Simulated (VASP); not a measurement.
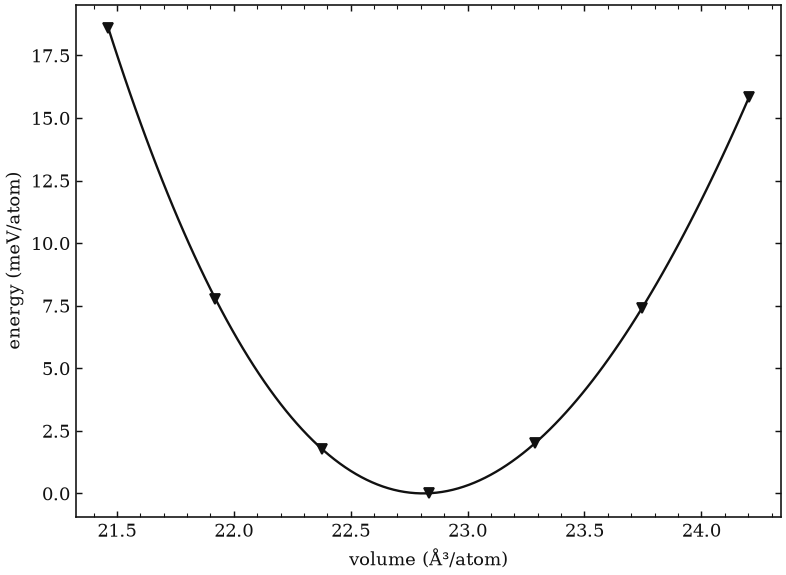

The figure shows the energy against volume.

Computed with VASP 6.6.1: plane-wave DFT, no spin polarisation; energies at scaled volumes of the given cell, shape and fractions fixed, counted from the fit's minimum, third-order Birch-Murnaghan fit. Level: PBEsol.

**For which of these solids was it computed?**
A. Ge, P6_3/mmc (No. 194)
B. W, Fm-3m (No. 225)
C. P, Cmce (No. 64)

A, Ge: energy from 0.03 meV/atom to 18.60 meV/atom, V0 22.81 Å³/atom, B0 66.7 GPa. The others give: P, energy from 0.39 meV/atom to 20.87 meV/atom, V0 20.27 Å³/atom, B0 76.7 GPa; W, energy from 0 meV/atom to 148 meV/atom, V0 16.03 Å³/atom, B0 315 GPa.

For Ge, limits of the calculation: the atomic fractions, and in a volume scan the shape, are frozen while scaling, which makes layered, chain and framework solids too stiff.

For P, limits of the calculation: the atomic fractions, and in a volume scan the shape, are frozen while scaling, which makes layered, chain and framework solids too stiff.

Wall-clock times: PBEsol equation of state (20 runs), 13 s to 11 min each; PBEsol single point (3 runs), 17 to 93 s each. They ran on one MPI rank of various AMD EPYC and Intel Xeon processors. Launch command: `mpirun -np 1 vasp_std > vasp.out`. This isn't a like-for-like benchmark. The hosts were shared, so the times are rough.
